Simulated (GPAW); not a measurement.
# VAs (Pnma) in GPAW: band structure with LDA

Aim: the band structure of VAs with LDA.

Everything below comes from runs of GPAW 26.7.0. Logs are shortened: lines on timing, memory, paths and dates and some standing lists are left out, and cuts for length are marked. The log counts tension as positive stress, the text compression.

### Step 1. The structure

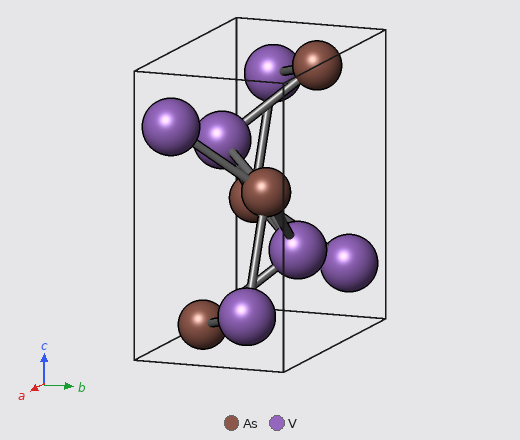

The structure, seen slightly off an axis (arsenic brown, vanadium purple).

The cell comes from a database or a generator and needn't be the stable form of this composition.

### Step 2. Band structure, LDA, collinear spin, ferromagnetic start

run.py

```python
from ase import Atoms
from ase.dft.bandgap import bandgap
from ase.io import write
from ase.units import GPa
from gpaw import GPAW, PW

atoms = Atoms(['As', 'As', 'As', 'As', 'V', 'V', 'V', 'V'],
              cell=[[5.84327368, 0.0, 0.0],
                    [0.0, 3.36170611, 0.0],
                    [0.0, 0.0, 6.18831163]],
              scaled_positions=[[0.6940452, 0.25, 0.07703788],
                                [0.3059548, 0.75, 0.92296212],
                                [0.8059548, 0.75, 0.57703788],
                                [0.1940452, 0.25, 0.42296212],
                                [0.50535412, 0.25, 0.68110409],
                                [0.49464588, 0.75, 0.31889591],
                                [0.99464588, 0.75, 0.18110409],
                                [0.00535412, 0.25, 0.81889591]],
              pbc=True)
atoms.set_initial_magnetic_moments([0.0, 0.0, 0.0, 0.0, 2.0, 2.0, 2.0, 2.0])

calc = GPAW(mode=PW(600),
            xc='LDA',
            kpts={'size': (3, 5, 3), 'gamma': True},
            occupations={'name': 'fermi-dirac', 'width': 0.05},
            nbands=63,
            convergence={'density': 1e-05, 'energy': 1e-05},
            maxiter=150,
            txt='gpaw.txt')
atoms.calc = calc
energy = atoms.get_potential_energy()
forces = atoms.get_forces()
stress = atoms.get_stress()
calc.write('gs.gpw')
write('result.traj', atoms)
print(f'Energy: {energy:.6f} eV')
print('Forces (eV/A):')
print(forces.round(4))
print('Stress (GPa):', (stress / GPa).round(3))
print('Moments:', calc.get_magnetic_moments().round(3))
print('Fermi level:', round(calc.get_fermi_level(), 4), 'eV')
print(f'Gap: {bandgap(calc)[0]:.4f} eV, direct: {bandgap(calc, direct=True)[0]:.4f} eV')

path = atoms.cell.bandpath('GXSYGZURTZ,YT,UX,SR', npoints=100, eps=1e-4)
bs_calc = calc.fixed_density(kpts=path, symmetry='off', nbands=91,
                             convergence={'bands': 'CBM+6.0', 'eigenstates': 1e-6}, txt='bands.txt')
bs = bs_calc.band_structure()
bs.write('bs.json')
print(f'Gap on the path: {bandgap(bs_calc)[0]:.4f} eV')
```

Potentials or basis: the program's PAW data sets (release 1.2.1) made for this functional, pw.

The run is started by

```console
$ OMP_NUM_THREADS=1 python run.py
```

gpaw.txt:

```text
__  _  _
 | _ |_)|_||  |
 |__||  | ||/\| - 26.7.0

Input parameters:
  mode=PW(ecut=600.0),
  convergence={'density': 1e-05, 'energy': 1e-05},
  kpts=MonkhorstPack(size=(3, 5, 3), gamma=True),
  maxiter=150,
  nbands=63,
  occupations=Occupations(name='fermi-dirac', width=0.05),
  xc=XC(name='LDA')

Diagonalizing LCAO Hamiltonian
Converting LCAO to pw mode
   .-------------.
  /|   As        |
 * |             |
 |V|             |
 | |     V    As |
 | |             |
 | |As   V       |
 | |            V|
 | .-------------.
 |/        As   /
 *-------------*

Atoms  # Å, Bohr magnetons
|   | symbol |        x |        y |        z |    initial magnetic moments |
|---|--------|----------|----------|----------|-----------------------------|
| 0 |     As | 4.055496 | 0.840427 | 0.476734 | ( 0.0000,  0.0000,  0.0000) |
| 1 |     As | 1.787778 | 2.521280 | 5.711577 | ( 0.0000,  0.0000,  0.0000) |
| 2 |     As | 4.709414 | 2.521280 | 3.570890 | ( 0.0000,  0.0000,  0.0000) |
| 3 |     As | 1.133859 | 0.840427 | 2.617421 | ( 0.0000,  0.0000,  0.0000) |
| 4 |      V | 2.952922 | 0.840427 | 4.214884 | ( 0.0000,  0.0000,  2.0000) |
| 5 |      V | 2.890351 | 2.521280 | 1.973427 | ( 0.0000,  0.0000,  2.0000) |
| 6 |      V | 5.811988 | 2.521280 | 1.120729 | ( 0.0000,  0.0000,  2.0000) |
| 7 |      V | 0.031286 | 0.840427 | 5.067583 | ( 0.0000,  0.0000,  2.0000) |

Unit cell  # Å
| periodic |        x |        y |        z |  lengths |    angles |
|----------|----------|----------|----------|----------|-----------|
|      yes | 5.843274 | 0.000000 | 0.000000 | 5.843274 | 90.000000 |
|      yes | 0.000000 | 3.361706 | 0.000000 | 3.361706 | 90.000000 |
|      yes | 0.000000 | 0.000000 | 6.188312 | 6.188312 | 90.000000 |

Number of symmetries: 2
Symmetry operations  # r_c * U_cc + t_c -> r_c
|   | kind |            matrix            |
|---|------|------------------------------|
| 0 |  E   |  1, 0, 0,  0, 1, 0,  0, 0, 1 |
| 1 |  i   | -1, 0, 0,  0,-1, 0,  0, 0,-1 |

BZ-sampling:
  Number of BZ points: 45
  Number of IBZ points: 23

  Monkhorst-Pack size: [3, 5, 3]
  Monkhorst-Pack shift: [0, 0, 0]

K-points  # in reciprocal-cell coordinates
|     |                                coordinates |     weight |
|-----|--------------------------------------------|------------|
|   0 | (  0.00000000,   0.00000000,   0.00000000) | 0.02222222 |
|   1 | (  0.00000000,   0.00000000,   0.33333333) | 0.04444444 |
|   2 | (  0.00000000,   0.20000000,  -0.33333333) | 0.04444444 |
|   3 | (  0.00000000,   0.20000000,   0.00000000) | 0.04444444 |
|   4 | (  0.00000000,   0.20000000,   0.33333333) | 0.04444444 |
|   5 | (  0.00000000,   0.40000000,  -0.33333333) | 0.04444444 |
|   6 | (  0.00000000,   0.40000000,   0.00000000) | 0.04444444 |
|   7 | (  0.00000000,   0.40000000,   0.33333333) | 0.04444444 |
|   8 | (  0.33333333,  -0.40000000,  -0.33333333) | 0.04444444 |
|   9 | (  0.33333333,  -0.40000000,   0.00000000) | 0.04444444 |
| ... |                                            |            |
|  22 | (  0.33333333,   0.40000000,   0.33333333) | 0.04444444 |

Plane wave coefficients: 4083
Cutoff: 600.0 eV

Spin-components: 2 (collinear spins)
Bands:           63
Projectors:      44
Spin-degeneracy: 1
Datatype:        complex128

Parallelization:
  kpt:    1
  domain: 1
  band:   1

Density:
  Valence electrons: 72.0
  Components: 2
  Grid points: [35 20 35]
  Charge: 0.0  # |e|

Potential:
  Grid points: [35 20 35]

species:
  As:
    name:    Arsenic
    Z:       33.0
    valence: 5
    core:    28
    charge:  0.0  # [|e|]
    compensation charges:
      type: gauss
      rc: 0.33  # [Å]
      lmax: 2
    cutoffs:
      filter: 1.87  # [Å]
      core: 2.96  # [Å]
    projectors
    | kind |    occ | energy [eV] | rcut [Å] |
    |------|--------|-------------|----------|
    |   4s |  2.000 |     -14.691 |    1.058 |
    |   4p |  3.000 |      -5.342 |    1.058 |
    |    s |        |      12.520 |    1.058 |
    |    p |        |      21.869 |    1.058 |
    |    d |        |       0.000 |    1.058 |

    Using partial waves for As as LCAO basis

  V:
    name:    Vanadium
    Z:       23.0
    valence: 13
    core:    10
    charge:  0.0  # [|e|]
    compensation charges:
      type: gauss
      rc: 0.37  # [Å]
      lmax: 2
    cutoffs:
      filter: 2.14  # [Å]
      core: 0.96  # [Å]
    projectors
    | kind |    occ | energy [eV] | rcut [Å] |
    |------|--------|-------------|----------|
    |   3s |  2.000 |     -69.819 |    1.254 |
    |   4s |  2.000 |      -4.846 |    1.254 |
    |   3p |  6.000 |     -43.961 |    1.281 |
    |   4p |  0.000 |      -1.526 |    1.281 |
    |   3d |  3.000 |      -5.381 |    1.169 |
    |    d |        |      21.830 |    1.169 |

    Using partial waves for V as LCAO basis

Reference energy: -348750.038634  # eV

eigensolver:
  PPCG
  Converge bands: occupied
  niter=2

density mixing:
  MSR1-Mixer
  Pratt-step length: 0.05
  Maximum mixing coefficient: 0.75
  Old densities: 10
  SVD Regularization: 0.005
  Good broyden scale: 1.0
  Trust region scale: 1.0
  Backstep threshold: 4.0
  History deletion threshold: 6.0
  Fourier metric: weight=20.0, sigma=0.015

occupation numbers:
  Fermi-Dirac:
    width: 0.0500  # eV

poisson solver:
  ecut: 4800.0  # eV

xc functional:
  name: None

convergence criteria:
- Maximum integral of absolute [dens]ity change: 1e-05 electrons / valence electron
- Maximum [total energy] change in last 3 cyles: 1e-05 eV / valence electron
- Maximum integral of absolute [eigenst]ate change: 4e-08 eV^2 / valence electron
maximum number of iterations: 150

SCF iterations
|iter     | |      energy | eigst |  dens |  magmom |
|---------|-|-------------|-------|-------|---------|
|iter:   1| |  -63.439809 | +0.64 |       |  +8.0144|
|iter:   2| |  -63.486035 | -1.26 | -0.93 |  +7.7673|
|iter:   3| |  -64.190920 | -0.72 | -0.95 |  +3.7748|
|iter:   4| |  -64.135254 | -1.21 | -1.24 |  +3.3995|
|iter:   5| |  -64.141061 | -1.54 | -1.28 |  +2.3368|
|iter:   6| |  -65.167885 | -1.85 | -1.46 |  +0.9394|
|iter:   7| |  -64.140108 | -2.02 | -1.19 |  +0.5447|
|iter:   8| |  -64.121532 | -2.95 | -1.76 |  +0.2746|
|iter:   9| |  -64.121657 | -3.75 | -2.30 |  +0.1993|
|iter:  10| |  -64.122539 | -3.98 | -2.65 |  +0.1246|
|iter:  11| |  -64.122537 | -4.40 | -2.83 |  +0.0609|
|iter:  12| |  -64.122641c| -5.24 | -3.29 |  +0.0151|
|iter:  13| |  -64.122651c| -6.13 | -3.59 |  +0.0020|
|iter:  14| |  -64.122651c| -7.07 | -3.95 |  -0.0001|
|iter:  15| |  -64.122652c| -7.64c| -4.39 |  -0.0015|
|iter:  16| |  -64.122652c| -7.83c| -4.47 |  -0.0014|
|iter:  17| |  -64.122652c| -8.14c| -4.56 |  -0.0005|
|iter:  18| |  -64.122652c| -7.82c| -4.89 |  -0.0001|
|iter:  19| |  -64.122652c| -8.41c| -5.28c|  -0.0000|

Converged in 19 steps
Energy contributions relative to reference atoms: (reference = -348750.038634)

Energy contributions:
  Kinetic:          42.314112
  Coulomb:         -39.541583
  Zero:              0.393261
  External:          0.000000
  Xc:              -67.260102
  Entropy:          -0.056678
  Spinorbit:         0.000000
  ----------------------------
  Free energy:     -64.150991
  Extrapolated:    -64.122652

dipole moment: (-0.000028, -0.000016, -0.000029)  # |e|*Ang

Total magnetic moment: (0.000000, 0.000000, -0.000013)

Local magnetic moments
|        x |        y |         z |
|----------|----------|-----------|
| 0.000000 | 0.000000 | -0.000004 |  # As   0
| 0.000000 | 0.000000 | -0.000004 |  # As   1
| 0.000000 | 0.000000 | -0.000004 |  # As   2
| 0.000000 | 0.000000 | -0.000004 |  # As   3
| 0.000000 | 0.000000 |  0.000013 |  # V    4
| 0.000000 | 0.000000 |  0.000013 |  # V    5
| 0.000000 | 0.000000 | -0.000010 |  # V    6
| 0.000000 | 0.000000 | -0.000010 |  # V    7

Fermi level: 9.262
Eigenvalues  # (at kpt = [0.000, 0.000, 0.000])
| band index |      eig [eV] | occ [0-1] |      eig [eV] | occ [0-1] |
|------------|---------------|-----------|---------------|-----------|
|          0 |       -54.391 |     1.000 |       -54.391 |     1.000 |
|        ... |               |           |               |           |
|         27 |         7.175 |     1.000 |         7.175 |     1.000 |
|         28 |         7.459 |     1.000 |         7.459 |     1.000 |
|         29 |         7.920 |     1.000 |         7.920 |     1.000 |
|         30 |         7.978 |     1.000 |         7.978 |     1.000 |
|         31 |         8.151 |     1.000 |         8.151 |     1.000 |
|         32 |         8.873 |     1.000 |         8.873 |     1.000 |
[... 8 lines left out ...]
|         41 |        10.489 |     0.000 |        10.489 |     0.000 |
|         42 |        10.524 |     0.000 |        10.524 |     0.000 |
|        ... |               |           |               |           |
|         62 |        20.711 |     0.000 |        20.434 |     0.000 |

No gap
No difference between direct/indirect transitions

Forces  # eV/Ang
|        x |        y |        z |
|----------|----------|----------|
|  0.13876 | -0.00000 | -0.04796 |  # As   0
| -0.13876 |  0.00000 |  0.04796 |  # As   1
| -0.13862 |  0.00000 | -0.04795 |  # As   2
|  0.13862 | -0.00000 |  0.04795 |  # As   3
|  0.07385 | -0.00000 |  0.09690 |  # V    4
| -0.07385 |  0.00000 | -0.09690 |  # V    5
| -0.07386 | -0.00000 |  0.09681 |  # V    6
|  0.07386 |  0.00000 | -0.09681 |  # V    7

Stress tensor  # eV/Ang^3
|        x |         y |         z |
|----------|-----------|-----------|
| 0.046160 |  0.000000 |  0.000000 |
| 0.000000 |  0.051219 | -0.000000 |
| 0.000000 | -0.000000 |  0.040921 |

# Writing to gs.gpw (mode='')
```

Wall time 18 min (1 thread of Arm Neoverse V2, shared host); peak memory 1.8 GiB.

What came out:

```yaml
Free_energy: -64.1510 eV
Pressure: -7.4 GPa
Largest_force: 0.147 eV/Å
Band_gap_along_the_path: none (metal or under the smearing width)
Net_moment: 0.00 μB per cell
```

Forces on the atoms (eV/Å):
```
As   0.139  0.000 -0.048
As  -0.139  0.000  0.048
As  -0.139  0.000 -0.048
As   0.139  0.000  0.048
V    0.074  0.000  0.097
V   -0.074  0.000 -0.097
V   -0.074  0.000  0.097
V    0.074  0.000 -0.097
```

Levels at the corners of the path, in eV from the Fermi level:
Spin up:
```csv
point,band 33,band 34,band 35,band 36,band 37,band 38,band 39,band 40
Γ,-0.39,-0.26,-0.16,0.03,0.06,0.30,0.44,0.76
X,-1.07,-1.07,-0.58,-0.58,0.46,0.46,0.57,0.57
S,-0.93,-0.93,-0.93,-0.93,1.06,1.06,1.06,1.06
Y,-1.02,-1.02,0.04,0.04,0.17,0.17,1.08,1.08
Γ,-0.39,-0.26,-0.16,0.03,0.06,0.30,0.44,0.76
Z,-0.95,-0.95,-0.30,-0.30,-0.07,-0.07,0.72,0.72
U,-1.35,-1.35,-0.54,-0.54,0.58,0.58,0.81,0.81
R,-0.74,-0.74,-0.74,-0.74,0.83,0.83,0.83,0.83
T,-1.22,-1.22,0.02,0.02,0.08,0.08,0.84,0.84
Z,-0.95,-0.95,-0.30,-0.30,-0.07,-0.07,0.72,0.72
Y,-1.02,-1.02,0.04,0.04,0.17,0.17,1.08,1.08
T,-1.22,-1.22,0.02,0.02,0.08,0.08,0.84,0.84
U,-1.35,-1.35,-0.54,-0.54,0.58,0.58,0.81,0.81
X,-1.07,-1.07,-0.58,-0.58,0.46,0.46,0.57,0.57
S,-0.93,-0.93,-0.93,-0.93,1.06,1.06,1.06,1.06
R,-0.74,-0.74,-0.74,-0.74,0.83,0.83,0.83,0.83
```
Spin down:
| point | band 34 | band 35 | band 36 | band 37 | band 38 | band 39 |
| --- | --- | --- | --- | --- | --- | --- |
| Γ | -0.26 | -0.16 | 0.03 | 0.06 | 0.30 | 0.44 |
| X | -1.07 | -0.58 | -0.58 | 0.46 | 0.46 | 0.57 |
| S | -0.93 | -0.93 | -0.93 | 1.06 | 1.06 | 1.06 |
| Y | -1.02 | 0.04 | 0.04 | 0.17 | 0.17 | 1.08 |
| Γ | -0.26 | -0.16 | 0.03 | 0.06 | 0.30 | 0.44 |
| Z | -0.95 | -0.30 | -0.30 | -0.07 | -0.07 | 0.72 |
| U | -1.35 | -0.54 | -0.54 | 0.58 | 0.58 | 0.81 |
| R | -0.74 | -0.74 | -0.74 | 0.83 | 0.83 | 0.83 |
| T | -1.22 | 0.02 | 0.02 | 0.08 | 0.08 | 0.84 |
| Z | -0.95 | -0.30 | -0.30 | -0.07 | -0.07 | 0.72 |
| Y | -1.02 | 0.04 | 0.04 | 0.17 | 0.17 | 1.08 |
| T | -1.22 | 0.02 | 0.02 | 0.08 | 0.08 | 0.84 |
| U | -1.35 | -0.54 | -0.54 | 0.58 | 0.58 | 0.81 |
| X | -1.07 | -0.58 | -0.58 | 0.46 | 0.46 | 0.57 |
| S | -0.93 | -0.93 | -0.93 | 1.06 | 1.06 | 1.06 |
| R | -0.74 | -0.74 | -0.74 | 0.83 | 0.83 | 0.83 |

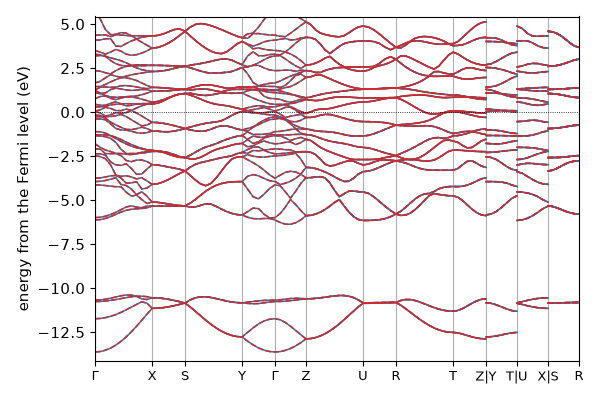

Bands along the path; spin up solid blue, spin down dashed red. Deeper bands lie below the picture.

Caveat: the k mesh is coarse (spacing up to 0.37 Å⁻¹), so the values aren't converged.
